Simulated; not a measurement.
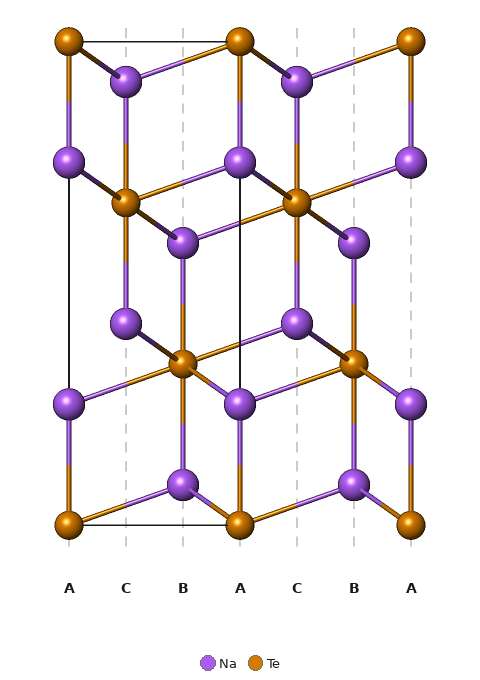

The picture looks along a close-packed row of the hexagonal mesh; [111] points upwards. The dashed lines mark the three columns A (0, 0), B (1/3, 2/3) and C (2/3, 1/3). The box is the hexagonal cell of the face-centred cubic lattice. The sequence starts with the first layer at or above the cell's origin.

Na₂Te. Coordinates: coordinates from a relaxation with DFT PBE, scalar-relativistic, plane waves, PAW.

Question: List the layers of one repeat.

Answer: Te(A) – Na(B) – Na(A) – Te(B) – Na(C) – Na(B) – Te(C) – Na(A) – Na(C) (nine layers in 12.70 Å).

Question: How are the Te layers alone stacked?

Answer: Te layers alone: ABC, the cubic close-packed type.

Question: Which positions between or in the Te layers do the other atoms fill?

Answer: Na: six tetrahedral sites (per hexagonal cell).

Heights of the layers:

```json
{"layer": "1", "atoms (column)": "Te(A)", "height (Å)": "0.00", "to next (Å)": "1.06"}
{"layer": "2", "atoms (column)": "Na(B)", "height (Å)": "1.06", "to next (Å)": "2.12"}
{"layer": "3", "atoms (column)": "Na(A)", "height (Å)": "3.17", "to next (Å)": "1.06"}
{"layer": "4", "atoms (column)": "Te(B)", "height (Å)": "4.23", "to next (Å)": "1.06"}
{"layer": "5", "atoms (column)": "Na(C)", "height (Å)": "5.29", "to next (Å)": "2.12"}
{"layer": "6", "atoms (column)": "Na(B)", "height (Å)": "7.41", "to next (Å)": "1.06"}
{"layer": "7", "atoms (column)": "Te(C)", "height (Å)": "8.47", "to next (Å)": "1.06"}
{"layer": "8", "atoms (column)": "Na(A)", "height (Å)": "9.52", "to next (Å)": "2.12"}
{"layer": "9", "atoms (column)": "Na(C)", "height (Å)": "11.64", "to next (Å)": "1.06"}
```

Cost: a run of the PBE cell relaxation behind this (3 atoms in its input) needed 7.4 s on one thread of Arm Neoverse V2. Command: `dft run input.yaml --threads 1 --pin off --max-ram 2560MiB --backend cpu --events-out ev --progress --plain --runs-dir out`. The host was shared with other jobs. The program was a development build.
